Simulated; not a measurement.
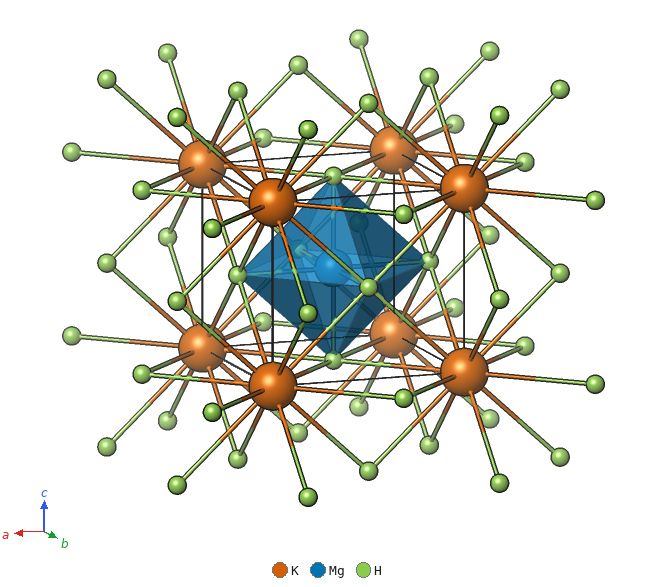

An orthographic polyhedral view of the structure, from a general direction. The wireframe shows the simulation cell. Some atoms of the next cells are drawn as well.

Input used:
```yaml
crystal:
  lattice:
    - [4.025, 0.0, 0.0]
    - [0.0, 4.025, 0.0]
    - [0.0, 0.0, 3.703]
  atoms:
    - { symbol: K, position: [0.0, 0.0, 0.0] }
    - { symbol: Mg, position: [0.5, 0.5, 0.5] }
    - { symbol: H, position: [0.0, 0.5, 0.5] }
    - { symbol: H, position: [0.5, 0.0, 0.5] }
    - { symbol: H, position: [0.5, 0.5, 0.0] }
basis:
  ecutwfc: 420
kpoints:
  mp_grid: { grid: [8, 8, 8] }
hamiltonian:
  xc: pbe
scf:
  occupations: { method: gaussian, width: 0.05 }
output:
  forces: true
  stress: true
  eigenvalues: true
```

Calculation details: unnamed code, DFT PBE, scalar-relativistic, plane waves, PAW; an energy cutoff of 420 eV, k-point mesh 8×8×8, Gaussian smearing of 0.05 eV, no spin polarisation.

> Metal or not?

A semiconductor at this level, with a gap of 2.78 eV on the k-mesh (the true edges may lie between mesh points, so the gap can be somewhat smaller).

> State the hydrostatic pressure.

The computed pressure is 3.6 GPa (compressed: it would expand). The stress isn't hydrostatic: its largest component is 7.2 GPa in size.

Its origin is a structure as deposited in the Crystallography Open Database. The cell was then strained or its atoms displaced on purpose. It was run through an electronic-structure code as a DFT input.

Run time: the PBE single point behind this (5 atoms in its input) took 3.7 s of wall time on one thread (processor not recorded). The program was a development build.
